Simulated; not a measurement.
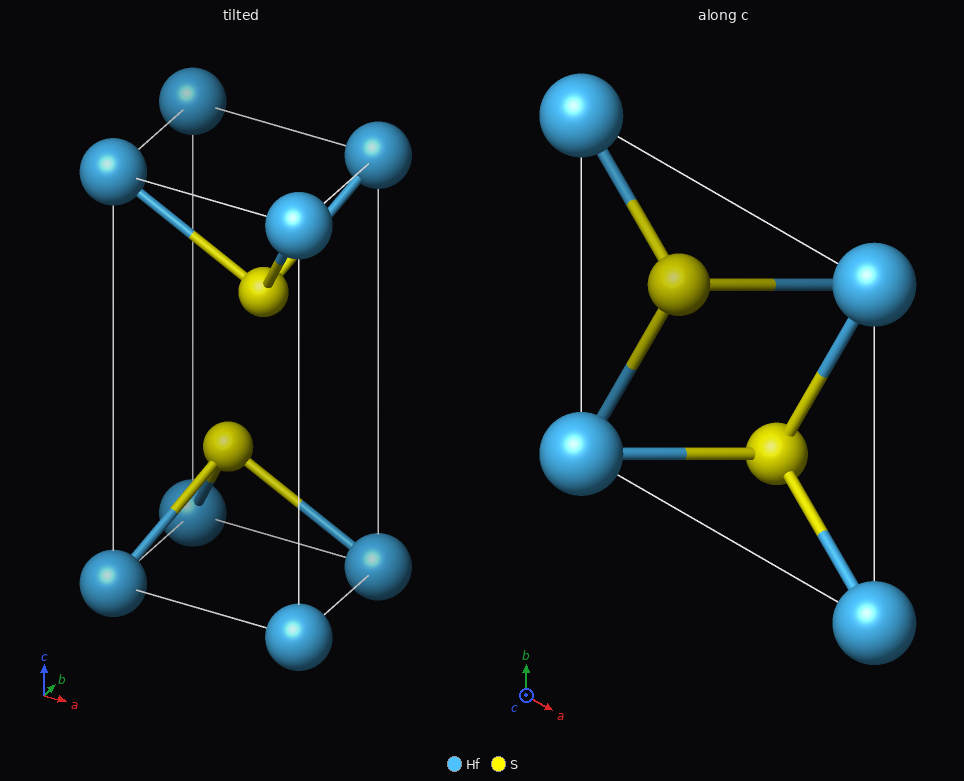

This ball-and-stick model is shown slightly off an axis and along the c axis. The edges of the conventional unit cell are marked. Cell: a = 3.55 Å, b = 3.55 Å, c = 5.58 Å, α = 90.00°, β = 90.00°, γ = 120.00°.

Provenance: a structure listed in the Materials Project. Earlier steps of the study may have refined or changed the cell and positions. It went into a calculation with the program.

Question: Explain the picture.

Answer: The material is HfS2. It belongs to space group P-3m1 (No. 164) and has a primitive hexagonal lattice. The structure is of the kind named cadmium iodide (CdI₂, 1T) type. The cell has 3 atoms, namely 1 Hf, 2 S. Around each Hf lie six S in an octahedral arrangement at about 2.5 Å. Around each S lie three Hf in a trigonal pyramidal arrangement at about 2.5 Å. Not all metal-metal contacts are counted. The bonds build HfS2 layers parallel to (001).

Theory: DFT PBEsol+D3(BJ), scalar-relativistic, plane waves, PAW. Numerical settings: a basis cut at 420 eV, the zone sampled with 12×12×6 points, Gaussian smearing of 0.02 eV, no spin polarisation.

Question: Predict the gap.

Answer: A semiconductor at this level, with a gap of 0.45 eV, indirect.

Question: What are the atomic charges by Bader's partition?

Answer: Hf +2.05 e; S -1.02 e.

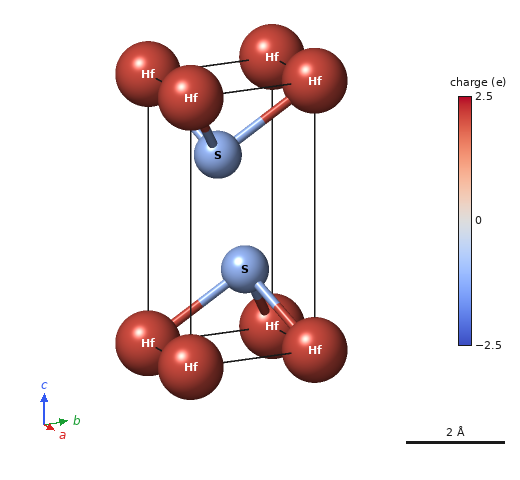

The atoms coloured by those charges. The run's cell of 3 atoms is drawn.

Question: Can this geometry be taken as optimised?

Answer: Yes. All forces vanish to within 0.01 eV/Å. The pressure is 0.0 GPa, close to zero.

Timing: the PBEsol+D3(BJ) single point behind this (3 atoms in its input) took 47 s on one thread of Arm Neoverse V2, with a peak memory of 0.5 GiB. Command: `dft run input.yaml --threads 1 --pin off --max-ram 2560MiB --backend cpu --events-out ev --progress --plain --runs-dir out`. The host was shared, so the time is rough. The program was a development build.
